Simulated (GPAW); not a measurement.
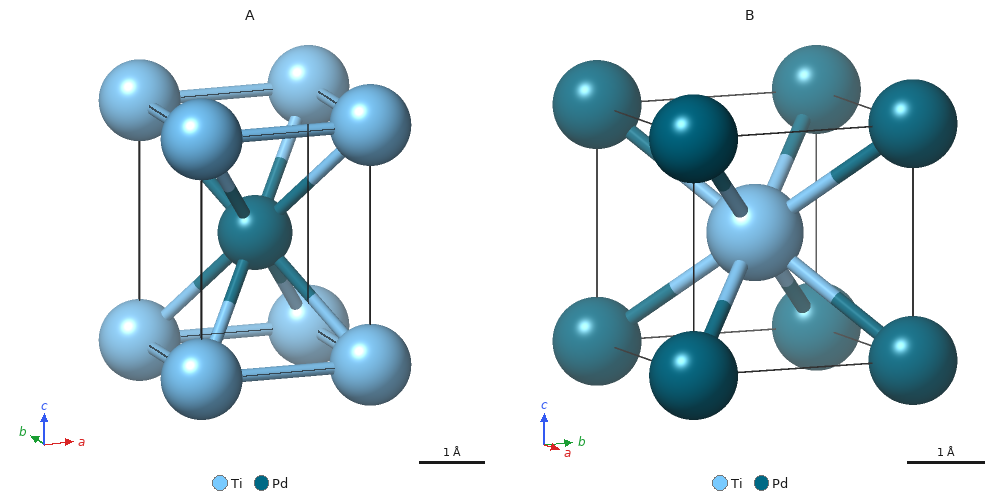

Two structures of TiPd, each relaxed (cell and atoms) at zero pressure; conventional cells in solid outline, small ones repeated, each panel with its own scale. Alike in all runs: GPAW 26.7.0; functional PBEsol; potentials PAW data sets generated in the run's folder for this functional; cutoff 600 eV; occupations fermi-dirac, width 0.05 eV; no spin polarisation; no spin-orbit coupling.

Question: Give the type and space group of each panel.

Answer: A: CuAu (L1₀) type, P4/mmm; B: caesium chloride (CsCl, B2) type, Pm-3m.

Question: Which of these is lowest in energy, and how far above it do the others lie?

Answer: A, then B (+93 meV/atom), static energies at zero smearing.

Question: Collect the results in a table.

Answer:
| panel | space group | E − E(lowest) (meV/atom) | volume (Å³/atom) |
| --- | --- | --- | --- |
| A | P4/mmm | 0 | 15.0 |
| B | Pm-3m | 93 | 15.4 |

The starts are database entries or structure types tried for this composition, and the most stable form need not be among them.

Caveat: the grids may change between steps.

Timing: of two timed runs behind this (PBEsol cell relaxation; inputs of 2 atoms), the shorter took 81 s of wall time and the longer 2.2 min, on one thread of Arm Neoverse N1 or Arm Neoverse V2. The hosts were shared with other jobs, which can slow a run.
